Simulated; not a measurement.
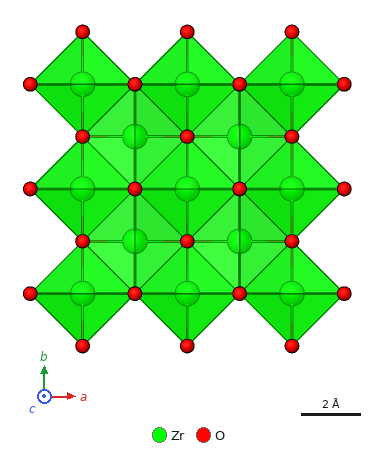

Starting structure of solid ZrO2 (a generated structure, set up in P4_2/nmc). Style: polyhedral. Shown: the cell of the calculation, repeated 2 × 2 × 1 with one cell outlined, along the c axis.

Case: Hf → Zr on all its sites, cell and atoms relaxed.

The calculation used an electronic-structure code, DFT r2SCAN, scalar-relativistic, plane waves, PAW.

Input file:
```yaml
crystal:
  lattice:
    - [3.5768243313, 0.0, 0.0]
    - [0.0, 3.5768243313, 0.0]
    - [0.0, 0.0, 5.2026739501]
  atoms:
    - { symbol: Zr, position: [0.5, 0.5, 0.5] }
    - { symbol: Zr, position: [0.0, 0.0, 0.0] }
    - { symbol: O, position: [0.0, 0.5, 0.6961635351] }
    - { symbol: O, position: [0.5, 0.0, 0.8038364649] }
    - { symbol: O, position: [0.5, 0.0, 0.3038364649] }
    - { symbol: O, position: [0.0, 0.5, 0.1961635351] }
basis:
  ecutwfc: 500
kpoints:
  mp_grid: { grid: [6, 6, 6] }
hamiltonian:
  xc: r2scan
scf:
  occupations: { method: gaussian, width: 0.02 }
output:
  forces: true
  stress: true
  eigenvalues: true
relax:
  adjacent_minimum: "off"
  f_tol: 0.01
  max_steps: 60
  cell: { stress_tol: 0.1 }
```

Run as
```bash
dft run input.yaml --threads 1 --pin off --max-ram 2560MiB --backend cpu --events-out ev --progress --plain --runs-dir out
```

Predict the outcome.

The atoms keep their places relative to the cell (all moves are under 0.005 Å). Cell: a = b 3.577 → 3.601 Å (+0.7 %), c 5.203 → 5.228 Å (+0.5 %). Volume +1.9 %. Among the contacts that change: Zr1–O3 2.059 → 2.074 Å, Zr1–O4 2.387 → 2.399 Å. The space group stays P4_2/nmc (No. 137). After 5 accepted moves (6 points after the start) the energy has fallen by 3.4 meV per atom. Largest force component: 0.12 eV/Å at the start, 0.00015 eV/Å at the end. Pressure: 4.99 GPa at the start and −0.01 GPa at the end. At 1 point the geometry stayed and the basis and grid were re-selected for the new cell (energy shift of 0.2 meV per atom at most each time).

The r2SCAN cell relaxation behind this (6 atoms in its input) took 57 s on one thread of virtual AMD Turin (Zen 5), with a peak memory of 0.55 GiB. The host was shared with other jobs. The program was a development build.
